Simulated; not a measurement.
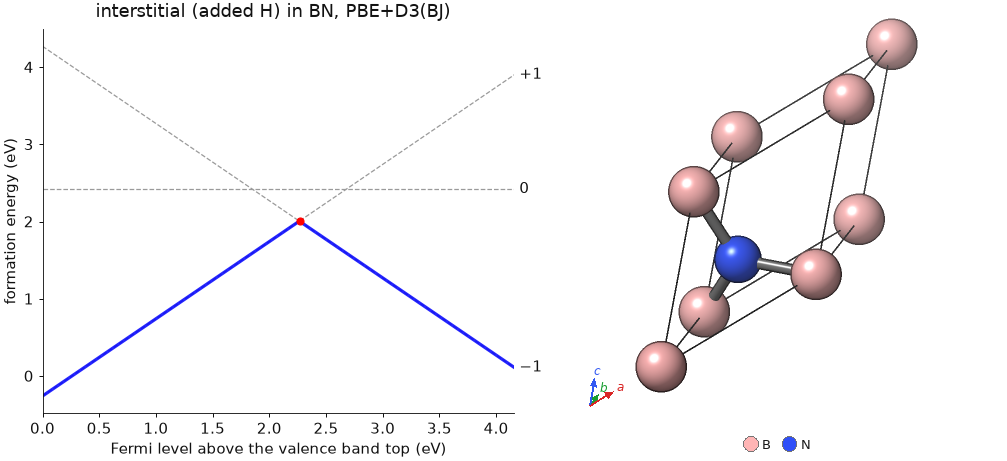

How it was computed, with an electronic-structure code: charge states of a point defect in a periodic supercell, each relaxed, energies over the elements' standard states with the Fermi level at the host's valence band top, point-charge and potential alignment terms added, no band filling term, levels over that top; plane waves with PAW datasets; energies extrapolated to zero smearing. Level: PBE with D3(BJ), allowed.

- host atoms in supercell: 32
- wave cutoff: 420 eV
- k mesh: 2×2×2
- occupations: Gaussian
- smearing width: 0.01 eV
- k shift: (0.5, 0.5, 0.5) (mesh steps)
- start displacement: 0.06 Å
- defect kind: interstitial
- added element: H
- defect place: (0.4375, 0.5, 0.625) (fraction of the host cell vector)
- host gap: 4.161 eV
- static dielectric xx yy zz: (6.6, 6.6, 3.09)

Cell as given: a = 3.599 Å, b = 3.599 Å, c = 3.599 Å, α = 40.76°, β = 40.76°, γ = 40.76°; 2 atoms.

**Figure.** Formation energy of each charge state against the Fermi level for interstitial (added H) in BN. The thick line follows the lowest charge state; the axis spans the host's computed gap. The cell is drawn beside the plot.

The stable charge changes at 2.27 eV (+1/−1) above the valence band top. Of the charges run, the lowest is +1 at the valence band top, +1 at mid-gap and −1 at the conduction band bottom, 4.16 eV higher. Charge 0 is never the lowest although its neighbours on both sides are, a negative-U behaviour. With the Fermi level at mid-gap the formation energy is 1.8 eV against the elements' standard states.

Caveats: a crossing between the sampled k points may be missed; charged cell in a neutralising background; coarse k mesh; potential alignment in doubt; random start near the defect, other minima possible; small supercell.

Wall-clock times: PBE+D3(BJ) single point (32 atoms), 1.3 s on 4 threads of Intel Xeon Platinum 8259CL (Skylake/Cascade Lake); PBE+D3(BJ) relaxation (3 runs, 33 atoms), 30 s to 2.2 min each on 4 threads of Arm Neoverse V1. Launch command: `dft run input.yaml --threads 4 --pin off --max-ram 10240MiB --backend cpu --events-out ev --progress --plain --runs-dir out`. The times give a sense of scale, and aren't a controlled comparison. The machines were shared with other jobs. The program was a development build.
